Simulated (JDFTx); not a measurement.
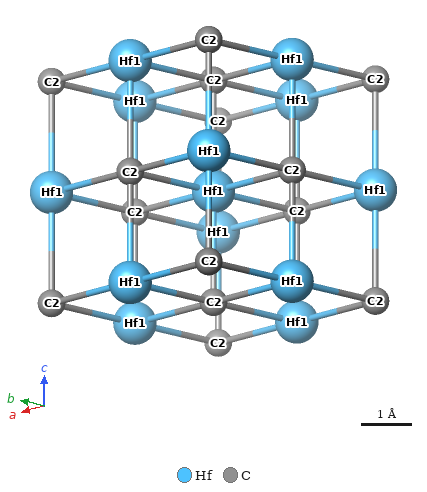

**Figure 1.** The structure (ball-and-stick view of the cell 4 times as large as that of the calculation, set on its symmetry axes, seen at an oblique angle; atoms are numbered from 1 in the order of the input). An atom can appear more than once, as a periodic image. Near neighbours in the periodic cell (some may lie outside the picture): Hf has 6 C at 2.33 Å; C has 6 Hf at 2.33 Å.

Electronic-structure run of HfC

The run: band-structure run of HfC (2 atoms in the cell). Method and program: Kohn-Sham DFT of a periodic cell, PBE, PseudoDojo-SR-PBE-0.4.1-standard, no spin polarisation (JDFTx 1.7.0 (patched build)).

The structure derives from an entry of the Crystallography Open Database.

## Input
```
lattice \
    0.0000000000     4.3936132398     4.3936132398 \
    4.3936132398     0.0000000000     4.3936132398 \
    4.3936132398     4.3936132398     0.0000000000
coords-type Cartesian
ion Hf     4.3936132398     4.3936132398     4.3936132398 1
ion C      0.0000000000     0.0000000000     0.0000000000 1

ion-species pseudo/Hf.upf
ion-species pseudo/C.upf
elec-cutoff 41 328
elec-ex-corr gga-PBE
elec-smearing Fermi 0.0018374661
elec-n-bands 14
electronic-minimize nIterations 30 energyDiffThreshold 1e-06
davidson-band-ratio 1.3
forces-output-coords Cartesian
include path.kpoints
symmetries none
fix-electron-density run.$VAR

dump-name bands.$VAR
dump End Ecomponents EigStats BandEigs Kpoints Forces
```

## File path.kpoints
```
kpoint +0.0000000000 +0.0000000000 +0.0000000000 0.020000000000
kpoint +0.0714285714 +0.0000000000 +0.0714285714 0.020000000000
kpoint +0.1428571429 +0.0000000000 +0.1428571429 0.020000000000
kpoint +0.2142857143 +0.0000000000 +0.2142857143 0.020000000000
kpoint +0.2857142857 +0.0000000000 +0.2857142857 0.020000000000
kpoint +0.3571428571 +0.0000000000 +0.3571428571 0.020000000000
kpoint +0.4285714286 +0.0000000000 +0.4285714286 0.020000000000
kpoint +0.5000000000 +0.0000000000 +0.5000000000 0.020000000000
kpoint +0.5000000000 +0.0833333333 +0.5833333333 0.020000000000
kpoint +0.5000000000 +0.1666666667 +0.6666666667 0.020000000000
kpoint +0.5000000000 +0.2500000000 +0.7500000000 0.020000000000
kpoint +0.4375000000 +0.3125000000 +0.7500000000 0.020000000000
kpoint +0.3750000000 +0.3750000000 +0.7500000000 0.020000000000
kpoint +0.3281250000 +0.3281250000 +0.6562500000 0.020000000000
kpoint +0.2812500000 +0.2812500000 +0.5625000000 0.020000000000
kpoint +0.2343750000 +0.2343750000 +0.4687500000 0.020000000000
kpoint +0.1875000000 +0.1875000000 +0.3750000000 0.020000000000
kpoint +0.1406250000 +0.1406250000 +0.2812500000 0.020000000000
kpoint +0.0937500000 +0.0937500000 +0.1875000000 0.020000000000
kpoint +0.0468750000 +0.0468750000 +0.0937500000 0.020000000000
kpoint +0.0000000000 +0.0000000000 +0.0000000000 0.020000000000
kpoint +0.0833333333 +0.0833333333 +0.0833333333 0.020000000000
kpoint +0.1666666667 +0.1666666667 +0.1666666667 0.020000000000
kpoint +0.2500000000 +0.2500000000 +0.2500000000 0.020000000000
kpoint +0.3333333333 +0.3333333333 +0.3333333333 0.020000000000
kpoint +0.4166666667 +0.4166666667 +0.4166666667 0.020000000000
kpoint +0.5000000000 +0.5000000000 +0.5000000000 0.020000000000
kpoint +0.5250000000 +0.4500000000 +0.5250000000 0.020000000000
kpoint +0.5500000000 +0.4000000000 +0.5500000000 0.020000000000
kpoint +0.5750000000 +0.3500000000 +0.5750000000 0.020000000000
kpoint +0.6000000000 +0.3000000000 +0.6000000000 0.020000000000
kpoint +0.6250000000 +0.2500000000 +0.6250000000 0.020000000000
kpoint +0.5625000000 +0.2500000000 +0.6875000000 0.020000000000
kpoint +0.5000000000 +0.2500000000 +0.7500000000 0.020000000000
kpoint +0.5000000000 +0.2916666667 +0.7083333333 0.020000000000
kpoint +0.5000000000 +0.3333333333 +0.6666666667 0.020000000000
kpoint +0.5000000000 +0.3750000000 +0.6250000000 0.020000000000
kpoint +0.5000000000 +0.4166666667 +0.5833333333 0.020000000000
kpoint +0.5000000000 +0.4583333333 +0.5416666667 0.020000000000
kpoint +0.5000000000 +0.5000000000 +0.5000000000 0.020000000000
kpoint +0.4791666667 +0.4791666667 +0.5416666667 0.020000000000
kpoint +0.4583333333 +0.4583333333 +0.5833333333 0.020000000000
kpoint +0.4375000000 +0.4375000000 +0.6250000000 0.020000000000
kpoint +0.4166666667 +0.4166666667 +0.6666666667 0.020000000000
kpoint +0.3958333333 +0.3958333333 +0.7083333333 0.020000000000
kpoint +0.3750000000 +0.3750000000 +0.7500000000 0.020000000000
kpoint +0.6250000000 +0.2500000000 +0.6250000000 0.020000000000
kpoint +0.5833333333 +0.1666666667 +0.5833333333 0.020000000000
kpoint +0.5416666667 +0.0833333333 +0.5416666667 0.020000000000
kpoint +0.5000000000 +0.0000000000 +0.5000000000 0.020000000000
```

Launch command:
```bash
jdftx -c 1 -i bands.in -o bands.out
```

## Log
```
*************** JDFTx 1.7.0 (patched build) ***************

Input parsed successfully to the following command list (including defaults):
[... the input with its defaults ...]

---------- Initializing the Grid ----------
R =
[            0      4.39361      4.39361  ]
[      4.39361            0      4.39361  ]
[      4.39361      4.39361            0  ]
unit cell volume = 169.627
G =
[  -0.715036   0.715036   0.715036  ]
[   0.715036  -0.715036   0.715036  ]
[   0.715036   0.715036  -0.715036  ]
Minimum fftbox size, Smin = [  52  52  52  ]
Chosen fftbox size, S = [  54  54  54  ]

---------- Initializing tighter grid for wavefunction operations ----------
R =
[            0      4.39361      4.39361  ]
[      4.39361            0      4.39361  ]
[      4.39361      4.39361            0  ]
unit cell volume = 169.627
G =
[  -0.715036   0.715036   0.715036  ]
[   0.715036  -0.715036   0.715036  ]
[   0.715036   0.715036  -0.715036  ]
Minimum fftbox size, Smin = [  36  36  36  ]
Chosen fftbox size, S = [  36  36  36  ]

---------- Exchange Correlation functional ----------
Initalized PBE GGA exchange.
Initalized PBE GGA correlation.

---------- Setting up pseudopotentials ----------
Width of ionic core gaussian charges (only for fluid interactions / plotting) set to 0

Reading pseudopotential file 'pseudo/Hf.upf':
  'Hf' pseudopotential, 'PBE' functional
  Generated using ONCVPSP code by D. R. Hamann
  12 valence electrons, 4 orbitals, 8 projectors, 1001 radial grid points, with lMax = 3
    5S    l: 0   occupation:  2.0   eigenvalue: -2.462799
    5P    l: 1   occupation:  6.0   eigenvalue: -1.307320
    5D    l: 2   occupation:  2.0   eigenvalue: -0.098817
    6S    l: 0   occupation:  2.0   eigenvalue: -0.187732
  Core radius for overlap checks: 2.38 bohrs.

Reading pseudopotential file 'pseudo/C.upf':
  'C' pseudopotential, 'PBE' functional
  Generated using ONCVPSP code by D. R. Hamann
  4 valence electrons, 2 orbitals, 4 projectors, 1001 radial grid points, with lMax = 1
    2S    l: 0   occupation:  2.0   eigenvalue: -0.505335
    2P    l: 1   occupation:  2.0   eigenvalue: -0.194238
  Core radius for overlap checks: 1.21 bohrs.

Initialized 2 species with 2 total atoms.

Folded 50 k-points by 1x1x1 to 50 k-points.

---------- Setting up k-points, bands, fillings ----------
No reducable k-points.
Computing the number of bands and number of electrons
Calculating initial fillings.
nElectrons:  16.000000   nBands: 14   nStates: 50

----- Setting up reduced wavefunction bases (one per k-point) -----
average nbasis = 2126.720 , ideal nbasis = 2126.989

---------- Setting up ewald sum ----------
Optimum gaussian width for ewald sums = 1.995503 bohr.
Real space sum over 1331 unit cells with max indices [  5  5  5  ]
Reciprocal space sum over 2197 terms with max indices [  6  6  6  ]

---------- Allocating electronic variables ----------
Reading n from file 'run.n' ... done
Initializing wave functions:  linear combination of atomic orbitals

----------- Band structure minimization -------------
Minimization will be done independently for each quantum number.

---- Minimization of quantum number:     0  [ +0.0000000 +0.0000000 +0.0000000 ]  0.040000000 ----
BandDavidson: Iter:   0  Eband: +0.114772140239066
BandDavidson: Iter:   1  Eband: +0.110242292421315  dEband: -4.529848e-03
BandDavidson: Iter:   2  Eband: +0.109879510062474  dEband: -3.627824e-04
BandDavidson: Iter:   3  Eband: +0.109834936414638  dEband: -4.457365e-05
[... 597 lines of inner loops ...]
BandDavidson: Iter:   6  Eband: +0.127542525903540  dEband: -3.804999e-06
BandDavidson: Iter:   7  Eband: +0.127541681421371  dEband: -8.444822e-07
BandDavidson: Converged (dEband<1.000000e-06)
	FillingsUpdate:  mu: +0.582075309  nElectrons: 16.000000
WARNING: these k-points are no uniform mesh, so that mu and the fillings of partly filled bands are only those of these points: take mu from the calculation that made the density or potential.

Dumping 'bands.eigStats' ...
	eMin: -1.678698 at state 20 ( [ +0.000000 +0.000000 +0.000000 ] spin 0 )
	HOMO: +0.581354 at state 1 ( [ +0.071429 +0.000000 +0.071429 ] spin 0 )
	mu  : +0.582075
	LUMO: +0.587347 at state 2 ( [ +0.142857 +0.000000 +0.142857 ] spin 0 )
	eMax: +1.051525 at state 34 ( [ +0.500000 +0.291667 -0.291667 ] spin 0 )
	HOMO-LUMO gap: +0.005994
	Optical gap  : +0.024840 at state 2 ( [ +0.142857 +0.000000 +0.142857 ] spin 0 )
Done!
```

## Key numbers

- outcome: converged
- space group (tolerance 0.01 Å): Fm-3m (225)
- electrons treated: 16
- gap on the band path: 0.00 eV
- hardware: 1 thread of AMD EPYC (Zen 5), 32 GiB of memory available, shared host
- wall time: 7.8 s
- peak memory: 0.09 GiB

## Remarks

Spin–orbit coupling is left out, which matters for Hf.
